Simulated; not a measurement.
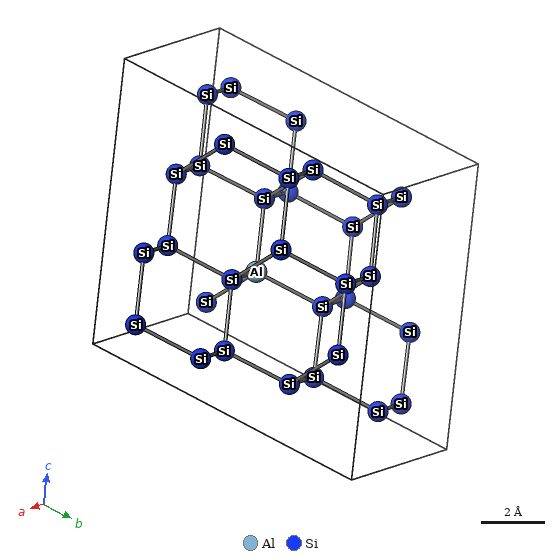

Ball-and-stick representation of a periodic structure, projected slightly off an axis. The wireframe shows the supercell. The host is Si, in a cell of 32 sites, and the cell carries a charge of -1.

**What defect is present?**

Aluminium on a silicon site (a substitutional impurity). It is bonded to four Si in a tetrahedral arrangement at about 2.4 Å.

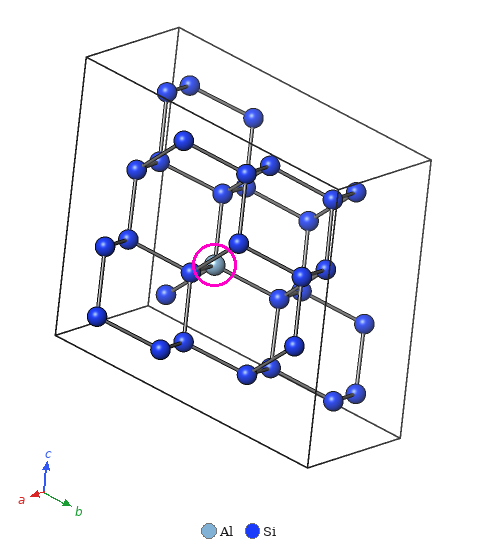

The same cell with a ring at the defect's site.

The atoms were relaxed in the host's cell with DFT PBEsol, scalar-relativistic, plane waves, PAW.

A run of the PBEsol relaxation behind this (32 atoms in its input) took 23 s of wall time on 4 threads of Arm Neoverse V1, with a peak memory of 1.3 GiB. The machine was shared, and the program was a development build.
